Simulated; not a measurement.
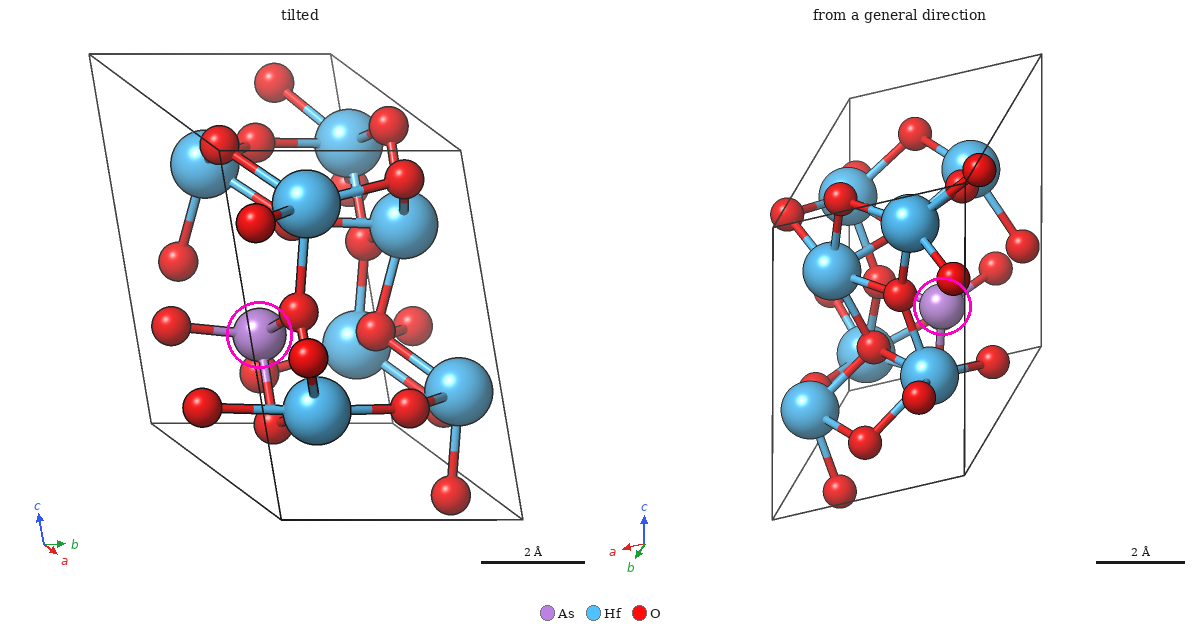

We look at a ball-and-stick model of the crystal slightly off an axis and from a general direction. The supercell is drawn as a box. The host is HfO$_{2}$, in a cell of 24 sites, and the cell is neutral. A ring marks the defect's site.

How does this supercell depart from the perfect host?

Answer. Arsenic on a hafnium site (a substitutional impurity). It is bonded to three O in a trigonal pyramidal arrangement at about 1.8 Å. Some metal-metal contacts may not be counted.

Results below were computed with an electronic-structure code, DFT PBE, scalar-relativistic, plane waves, PAW; the settings were a 420 eV plane-wave basis, a 2×2×2 mesh of k-points, Gaussian smearing of 0.02 eV, collinear spins.

Is there a net spin in the supercell?

Answer. Yes, a net moment of 1.0 μB per cell in this solution.

The atoms were relaxed in the host's cell with DFT PBE, scalar-relativistic, plane waves, PAW.

Timing: the PBE relaxation behind this (24 atoms in its input) took 89 s of wall time on 8 threads of Arm Neoverse V2, with a peak memory of 2 GiB. The machine was shared, so the time is rough. The program was a development build.
